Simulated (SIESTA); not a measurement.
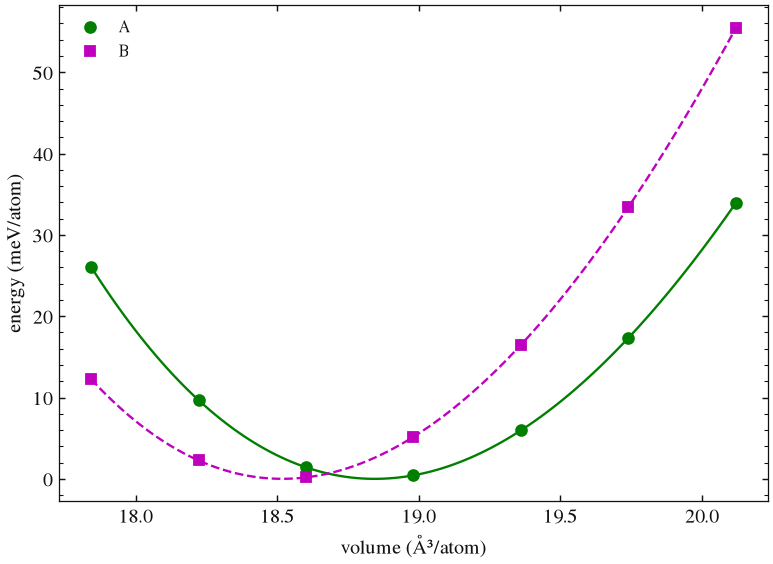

The figure compares two calculations of the energy against volume, each curve from its own zero. The first is for MoS₂, space group P-3m1 (No. 164).

The cell holds 3 atoms.

Computed with SIESTA 5.4.2: DFT in numerical atomic orbitals with pseudopotentials, no spin polarisation; energies at scaled volumes of the given cell, shape and fractions fixed, counted from the fit's minimum, third-order Birch-Murnaghan fit. Level: LDA.

k mesh 9×9×4; occupations Fermi–Dirac; smearing width 0.05 eV; potentials PseudoDojo 0.4 standard, converted to PSML, two zetas on semicore shells; program settings basis DZP, mesh cutoff 800 Ry.

In the second, the level changes from LDA to PBEsol.

Which of A and B is the second calculation, and what did the change do?

Answer. A. The equilibrium volume rises from 18.52 to 18.84 Å³/atom (+1.7 %) and the bulk modulus falls from 149 to 142 GPa (−4.7 %).

For both, limits of the calculation: mulliken charges of long orbitals; the atomic fractions, and in a volume scan the shape, are frozen while scaling, which makes layered, chain and framework solids too stiff.

V0 and the bulk modulus come from third-order Birch–Murnaghan fits.

Wall-clock times with 3 atoms in the input: LDA single point (7 runs), 55 to 61 s each; PBEsol single point (7 runs), 59 to 65 s each; LDA equation of state, 6.8 min; PBEsol equation of state, 7.2 min. They ran on one thread of Arm Neoverse V1. Each time covers all that its run computed. The hosts were shared with other jobs.
